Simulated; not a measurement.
# Calculations on Si₂₄C₂₃

Part 1: Relaxation

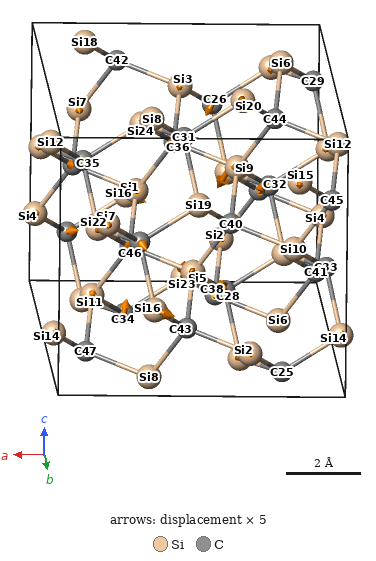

This is a relaxation of a defect cell of composition Si24C23 (coarse preliminary run). The starting structure is drawn; orange arrows show the displacements, 5 times their true length.

Style: ball-and-stick. Shown: the cell of the calculation, from a free direction.

Case: C vacancy (site b), charge +0, atoms relaxed at the host's cell.

Theory: DFT PBE, scalar-relativistic, plane waves, PAW. Settings: plane-wave cutoff 420 eV; k-point mesh 1 × 1 × 1; occupations gaussian; smearing width 0.01 eV; no spin polarisation; atoms relaxed in a fixed cell; force threshold 0.025 eV/Å; at most 45 steps.

Question: Describe the change and its energy.

Answer: The largest moves, 0.12 Å, are those of Si atoms. Largest moves by element: Si 0.12 Å, C 0.08 Å. The cell doesn't change. Some distances before and after: C–Si 1.893 → 1.936 Å, C–Si 1.907 → 1.871 Å, C–Si 1.893 → 1.910 Å, C–Si 1.907 → 1.892 Å. Among the angles between lasting bonds that change: C–Si–C 109.5° → 105.3°, Si–C–Si 109.4° → 105.8°, Si–C–Si 109.4° → 112.6°. Over 4 geometry steps the energy falls by 0.466 eV per cell of the calculation. The largest force component goes from 0.97 to 0.014 eV/Å.

Limits of the set-up: the periodic images lie only 8.0 Å apart, so the values are limited by the cell's size.

Part 2: Relaxation

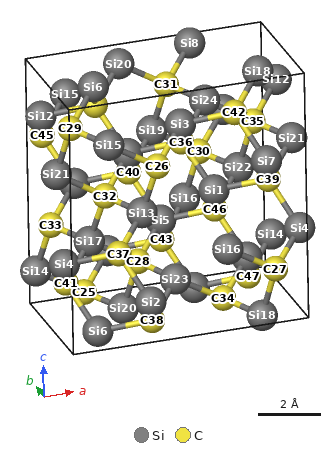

A defect cell of composition Si$_{24}$C$_{23}$ (cell charge +2) (coarse preliminary run), before the relaxation. Style: ball-and-stick. Shown: the cell of the calculation, slightly off an axis.

Case: C vacancy (site b), charge +2, atoms relaxed at the host's cell.

Theory: DFT PBE, scalar-relativistic, plane waves, PAW.

Set-up: plane-wave cutoff 420 eV; k-point mesh 1 × 1 × 1; occupations gaussian; smearing width 0.01 eV; no spin polarisation; atoms relaxed in a fixed cell; force threshold 0.025 eV/Å; at most 45 steps.

```
Si C
1.0
    -6.18387    0.00000   -5.07429
     3.09194    5.35539   -5.07429
     3.09194   -5.35539   -5.07429
Si C
24 23
Cartesian
  -1.5460 -0.8926 -7.6508
  1.5460 4.4628 -7.5943
  -0.0139 -3.5641 -7.6179
  -4.6256 -0.8837 -7.6179
  0.0016 1.7700 -7.6179
  0.0081 1.7852 -2.5391
  -3.0897 -3.5616 -7.6213
  1.5418 -0.8856 -12.6877
  1.5374 -0.8950 -7.6213
  3.0880 1.7780 -7.6134
  -3.0855 1.7789 -7.6213
  4.6379 -0.8926 -7.6292
  -0.0107 -1.7750 -5.0359
  -3.0722 3.5635 -10.1417
  1.5420 -4.4423 -5.0674
  0.0141 3.5744 -10.1102
  1.5457 0.8950 -5.0724
  -1.5480 -4.4643 -10.1467
  1.5482 0.8916 -10.1467
  3.0762 -1.7989 -10.1417
  3.0771 -1.7881 -5.0802
  -1.5411 0.9069 -10.1545
  -1.5494 0.8782 -5.0359
  0.0100 -1.7965 -10.1545
  1.5460 4.4628 -5.7022
  -0.0287 -3.5359 -5.7189
  -4.5938 -0.8849 -5.7189
  -0.0154 1.7431 -5.7189
  3.0923 -3.5709 -5.7100
  0.0320 1.8209 -10.7865
  1.5464 -0.8920 -10.7842
  1.4990 -0.8827 -5.7122
  3.0912 1.7852 -5.7100
  -3.0770 1.7395 -5.7122
  -1.5460 -0.8926 -10.7938
  0.0051 -1.7943 -8.2571
  -0.0013 -1.7796 -3.1534
  -1.5501 0.8887 -3.1534
  -3.1024 -1.7850 -8.2571
  1.5463 0.8891 -8.2473
  1.5488 0.8946 -3.1730
  -1.5492 -4.4614 -8.2473
  0.0054 3.5686 -8.2277
  3.0886 -1.7885 -8.2443
  4.6367 0.8972 -8.2443
  -1.5406 0.9016 -8.2571
  -3.0873 3.5690 -8.2443
```

Predict the outcome.

Answer. The largest moves, 0.079 Å, are those of Si13, Si16 and Si23. Si13 goes roughly along [−1 0 2]. By element the largest moves are Si 0.079 Å, C 0.046 Å. The cell stays as it was. Near-neighbour distances that change, for instance: Si1–C36 1.894 → 1.856 Å, Si21–C39 1.897 → 1.935 Å, Si13–C32 1.880 → 1.860 Å, Si13–C26 1.889 → 1.871 Å. Bond angles that change, for instance: Si1–C36–Si24 108.8° → 105.2°, C27–Si16–C30 108.7° → 111.9°, C36–Si1–C39 110.3° → 113.3°. After 5 geometry steps the energy has fallen by 0.251 eV per cell of the calculation. The largest force component goes from 1.1 to 0.012 eV/Å. The run took 6.6 s on 4 threads of Intel(R) Xeon(R) 6975P-C (Granite Rapids) (shared host), peak memory 0.59 GiB.

The end point in the same view:

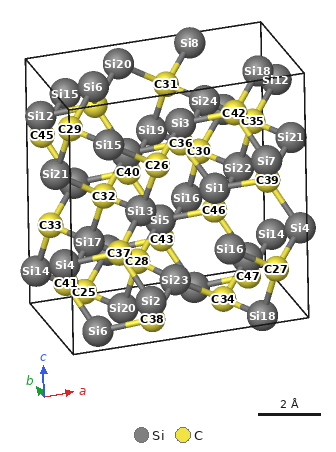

Limits of the set-up: the periodic images lie only 8.0 Å apart, so the values are limited by the cell's size; the cell is charged, on a uniform background, and energies carry no finite-size correction.

Part 3: Defect

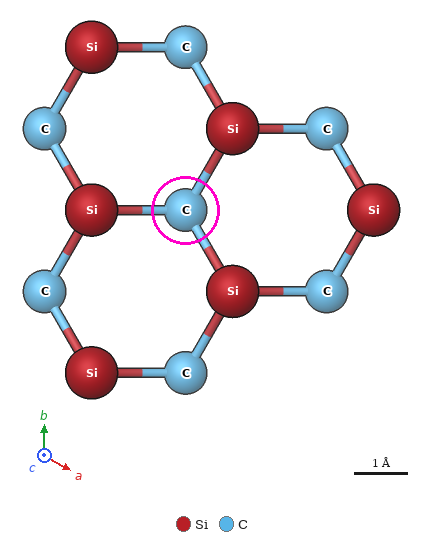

Perfect SiC. The picture is a ball-and-stick view of the atoms within 4.6 Å of one point, in a slice 3.4 Å thick across the line of sight, seen along the c axis.

The calculation used DFT PBE, scalar-relativistic, plane waves, PAW. Settings: plane-wave cutoff 420 eV; k-point mesh 1 × 1 × 1; occupations gaussian; smearing width 0.01 eV; no spin polarisation. The cell is small and the k-mesh coarse, so the numbers are rough. The axes drawn are those of the host's conventional cell.

A carbon atom is taken out (a vacancy) at the ringed place, in charge state 0. The supercell has 48 sites, and the atoms are relaxed at the host's cell.

### Predict the relaxed surroundings of the defect.

Around the empty C site the host had 4 Si at 1.89 to 1.91 Å; after relaxation the nearest atoms are 4 Si at 1.81 to 1.87 Å. Of the host's atoms, a silicon atom moves furthest from its site, by 0.12 Å. Relaxing the atoms from the host's sites lowers the energy by 0.47 eV. At a tolerance of 0.02 Å the relaxed supercell has space group R3.

The relaxed defect, seen from the same direction:

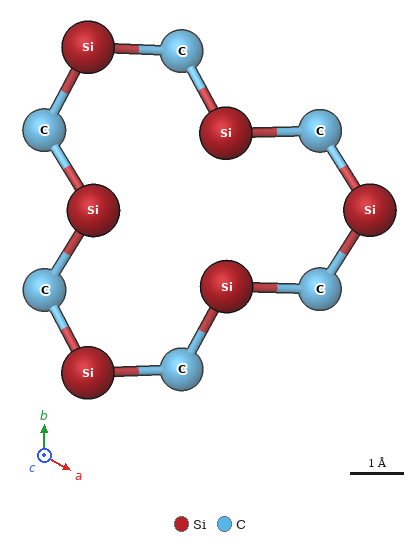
